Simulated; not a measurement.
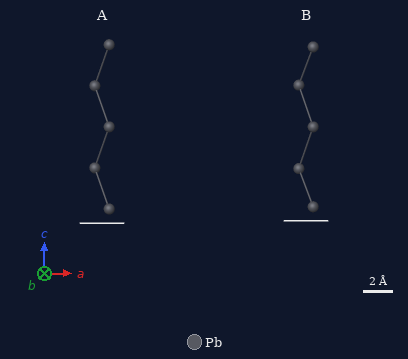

Two geometries of a slab of composition Pb (cut from the P6_3/mmc phase), drawn at one scale. One is the start of a relaxation, the other its converged end. Style: ball-and-stick. Shown: the cell of the calculation, outlined in the plane, without the vacuum, along the b axis.

Computed with an electronic-structure code, DFT r2SCAN, scalar-relativistic, plane waves, PAW. (plane-wave cutoff 500 eV; k-point mesh 12 × 12 × 1; occupations gaussian; smearing width 0.1 eV; no spin polarisation; dipole correction; atoms relaxed in a fixed cell; force threshold 0.02 eV/Å; at most 60 steps)

Which geometry has the lower energy?

Structure B is the relaxed one. Case: (0 0 1) slab, atoms relaxed. The slab is the (0 0 1) face of Pb. After 3 geometry steps the energy has fallen by 51.6 meV per cell of the calculation. Largest force component: 0.3 eV/Å at the start, 0.006 eV/Å at the end. The largest moves relative to the layer's centre, 0.15 Å, are those of Pb atoms. The lattice vectors keep their values. Near-neighbour distances that change, for instance: Pb–Pb 3.538 → 3.374 Å, Pb–Pb 3.538 → 3.578 Å. The run took about 80 core-seconds on a shared host.
